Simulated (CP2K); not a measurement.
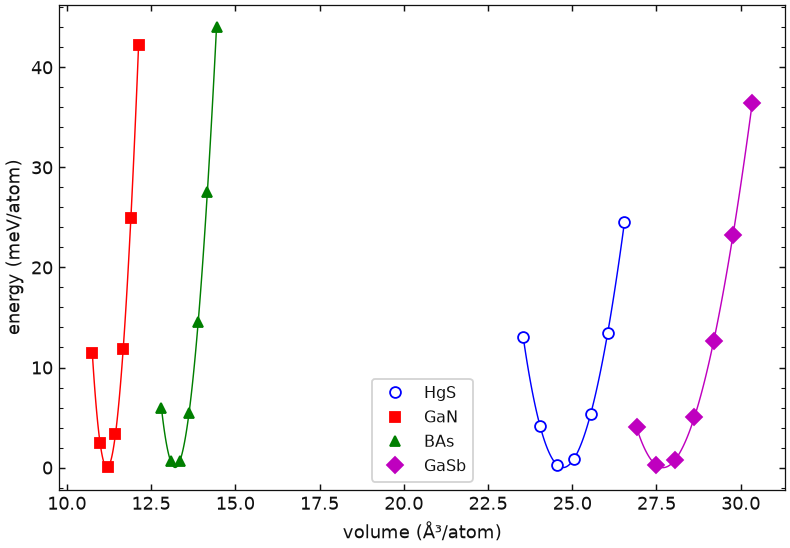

How it was computed, with CP2K 2026.2: DFT in Gaussian orbitals with a plane-wave density, no spin polarisation; energies at scaled volumes of the given cell, shape and fractions fixed, counted from the fit's minimum, third-order Birch-Murnaghan fit. Level: LDA.

- occupations: Fermi–Dirac
- potentials: GTH PADE with UZH TZVP basis
- density cutoff: 6123 eV

Energy against volume, with one curve for each compound, for BAs, GaN, GaSb and HgS (all in space group F-43m (No. 216)).

Settings that differ: HgS: k mesh 8×8×8, smearing width 0.1 eV; GaN: k mesh 10×10×10, smearing width 0.1 eV; BAs: k mesh 10×10×10, smearing width 0.0259 eV; GaSb: k mesh 8×8×8, smearing width 0.1 eV.

The fitted equilibrium volumes, smallest first, are GaN 11.195, BAs 13.217, HgS 24.726, GaSb 27.692 Å³/atom. The fitted bulk moduli, smallest first, are GaSb 54.7, HgS 67.2, BAs 143.7, GaN 199.7 GPa.

Limits of the calculation: spin-orbit coupling left out, heavy elements (HgS).

Time and hardware: 4 timed runs behind this (LDA equation of state; inputs of 2 atoms) needed 2.3 to 24 min of wall time each, on one thread of various AMD EPYC and Arm Neoverse processors. The hosts were shared with other jobs, which can slow a run.
